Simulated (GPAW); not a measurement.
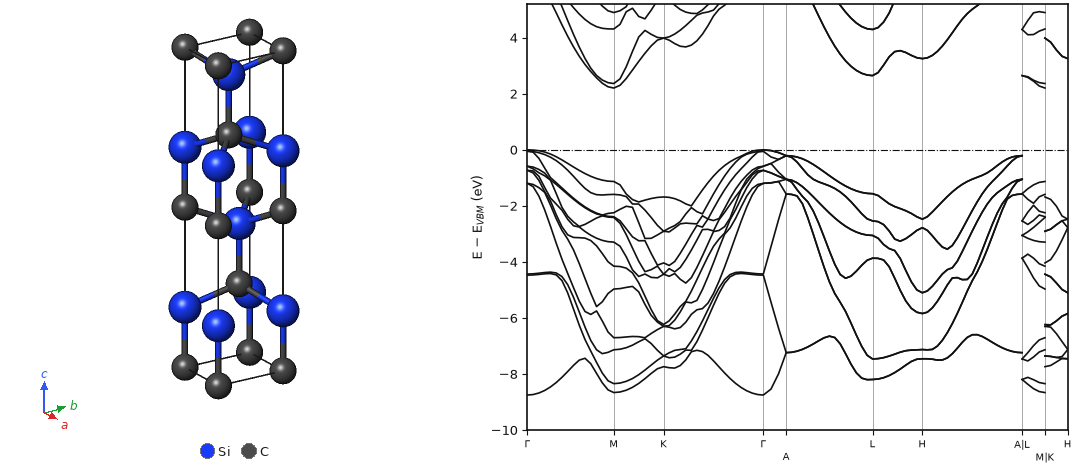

Band structure, beside the structure. Energies are counted from the top of the valence band.

System: SiC, space group P6_3mc, 8 atoms in the cell.

```cif
data_structure
_symmetry_space_group_name_H-M 'P6_3mc'
_symmetry_Int_Tables_number 186
_cell_length_a 3.0757
_cell_length_b 3.0757
_cell_length_c 10.0706
_cell_angle_alpha 90.000
_cell_angle_beta 90.000
_cell_angle_gamma 120.000
_cell_volume 82.50
loop_
_atom_site_label
_atom_site_type_symbol
_atom_site_symmetry_multiplicity
_atom_site_Wyckoff_symbol
_atom_site_fract_x
_atom_site_fract_y
_atom_site_fract_z
_atom_site_occupancy
Si1 Si 2 a 0.00000 0.00000 0.18789 1
Si2 Si 2 b 0.33333 0.66667 0.43784 1
C1 C 2 a 0.00000 0.00000 0.00046 1
C2 C 2 b 0.33333 0.66667 0.24980 1
```

GPAW; TPSS, GPAW PAW data sets (gpaw-data 1.2.1), no spin polarisation, no spin-orbit coupling, 6×6×2 k mesh, 800 eV cutoff, Fermi-Dirac smearing of 0.05 eV.

Metal, semiconductor or insulator, and what is the gap?

Answer. The material is gapped. The gap along this path is 2.21 eV and indirect, from the valence-band top at Γ to the conduction-band bottom at M; the smallest direct gap is 3.33 eV, at M.

How many bands meet at the valence-band top?

Answer. Two bands meet at the valence-band top at Γ: it is doubly degenerate (spin aside). The next level lies only 0.05 eV lower.

What are the direct gaps at K, L and H?

Answer. The direct gaps are 5.67 eV at K, 4.21 eV at L and 5.73 eV at H.

The k mesh is coarse. The PAW data sets were made with another functional. LDA, GGA and most meta-GGA functionals understate gaps. The cell is at 3 GPa in this functional. The cell is a database's computed one.

The TPSS band structure behind this (8 atoms in its input) needed 6.7 min of wall time on one thread of Intel Xeon 6975P-C (Granite Rapids). The host was shared, so the time is rough.
